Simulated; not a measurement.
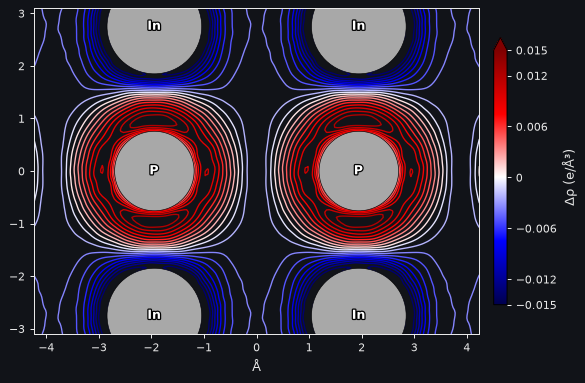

InP. Difference of the valence pseudo-densities of two functionals at the same geometry, on the (011̄) plane of the calculation cell: one of PBEsol and r2SCAN less the other.

Both computed with an electronic-structure code (plane waves, PAW), on the same k-point mesh. Grey discs cover the atomic cores.

```
In P
1.0
     0.00000    2.75025    2.75025
     2.75025    0.00000    2.75025
     2.75025    2.75025    0.00000
In P
1 1
Cartesian
  0.0000 0.0000 0.0000
  2.7503 2.7503 2.7503
```

Question: Which was subtracted from which, and what does the map show?

Answer: It is r2SCAN less PBEsol. Against PBEsol, r2SCAN gives less density around In (−0.013 e/Å³ on average at 1.1 Å from the nucleus), more density around P (+0.011 e/Å³ on average at 0.9 Å from the nucleus) and a change of +0.004 e/Å³ at the midpoint of In–P.

Wall times with 2 atoms in the input: PBEsol single point, 1.7 s; r2SCAN single point, 3.5 s. They ran on 2 threads of Arm Neoverse N1. Each time covers all that its run computed. The hosts were shared, and the program was a development build.
